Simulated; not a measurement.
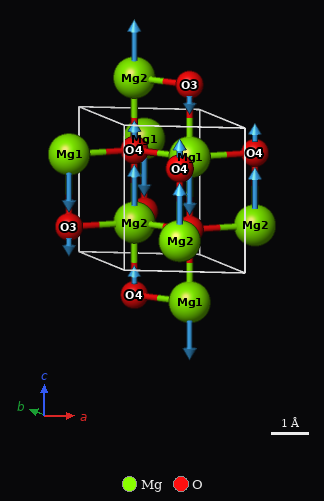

Normal modes of crystalline MgO relaxed at 18 GPa, space group P6₃/mmc (No. 194), at the zone centre. The optical levels lie at 301 (×2), 446, 468, 592 (×2), 608 (×2), 621 cm⁻¹. One mode is drawn. The blue arrows give the relative displacements of the atoms. A ball-and-stick model of the cell of the calculation, seen slightly off an axis.

Theory: DFT PBEsol, scalar-relativistic, plane waves, PAW. (plane-wave cutoff 420 eV; k-point mesh 12 × 12 × 6; occupations fixed; target pressure 18 GPa; no spin polarisation)

Frequencies are those without the non-analytic (LO–TO) term.

Which of these frequencies is the drawn mode's?

The level at 446 cm⁻¹. This is the B₁g mode, optical level 2 of 6, counted from below, silent by symmetry (neither infrared- nor Raman-active). All motion is along c; atoms of one kind move against one another, with no net shift of any sublattice; it mainly bends the Mg–O bonds; the kinetic energy is shared as Mg 88 %, O 12 %.

Cost: the PBEsol phonon run behind this needed 3.5 min on one thread of Arm Neoverse V1, with a peak memory of 1.1 GiB. Command: `dft run input.yaml --threads 1 --pin off --max-ram 3072MiB --backend cpu --events-out ev --progress --plain --runs-dir out`. The host was shared with other jobs. The program was a development build.
